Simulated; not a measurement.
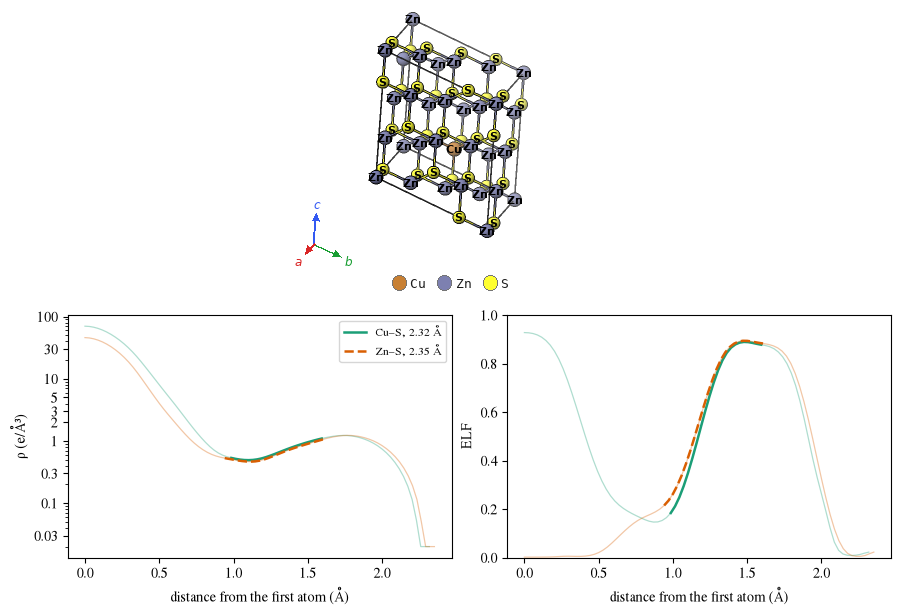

The picture shows: Zn15CuS16 (cell with a defect). Valence charge density (pseudo) and electron localisation function along straight lines between neighbouring atoms. Thin, pale parts lie inside the atomic spheres. The structure is drawn too.

Spin-polarised.

Method: DFT PBE, scalar-relativistic, plane waves, PAW.

In a PAW calculation such maps are meaningful between the atoms, not at the nuclei.

```
Cu Zn S
1.0
     5.44236    5.44236   -5.44236
    -5.44236   -5.44236   -5.44236
    -5.44236    5.44236    5.44236
Cu Zn S
1 15 16
Direct
  0.25000 0.50000 0.25000
  0.49829 0.25036 0.25000
  0.75000 0.00000 0.25000
  0.75000 0.50000 0.75000
  0.00036 0.50000 0.49829
  0.25000 0.25036 0.49829
  0.49964 0.99793 0.49964
  0.74793 0.74964 0.49964
  0.00036 0.74829 0.25000
  0.49829 0.50000 0.00036
  0.75207 0.25171 0.00171
  0.00171 0.25171 0.75207
  0.25000 0.00000 0.75000
  0.49964 0.74964 0.74793
  0.00171 0.00207 0.00171
  0.25000 0.74829 0.00036
  0.25000 0.50000 0.00406
  0.50031 0.25024 0.00024
  0.74993 0.99993 0.99969
  0.75007 0.50000 0.49976
  0.00406 0.50000 0.25000
  0.25000 0.25406 0.25000
  0.49976 0.00007 0.25000
  0.75007 0.74976 0.25000
  0.00024 0.75031 0.00024
  0.49976 0.50000 0.75007
  0.74993 0.24969 0.74993
  0.00024 0.25024 0.50031
  0.25000 0.00007 0.49976
  0.49594 0.74594 0.49594
  0.99969 0.99993 0.74993
  0.25000 0.74976 0.75007
```

Question: What can be read from the curves?

Answer: Cu–S (2.32 Å): the density is about 0.51 e/Å³ at the midpoint; the ELF peaks at about 0.90 in the valence shell of S, 0.8 Å from its nucleus, and is about 0.45 at the midpoint.
Zn–S (2.35 Å): the density is about 0.48 e/Å³ at the midpoint; the ELF peaks at about 0.90 in the valence shell of S, 0.9 Å from its nucleus, and is about 0.55 at the midpoint.

Time and hardware: the PBE relaxation behind this (32 atoms in its input) took 62 s of wall time on 8 threads of Arm Neoverse V1, with a peak memory of 2.5 GiB. Launch command: `dft run input.yaml --threads 8 --pin off --max-ram 16384MiB --backend cpu --events-out ev --progress --plain --runs-dir out`. The host was shared, so the time is rough. The program was a development build.
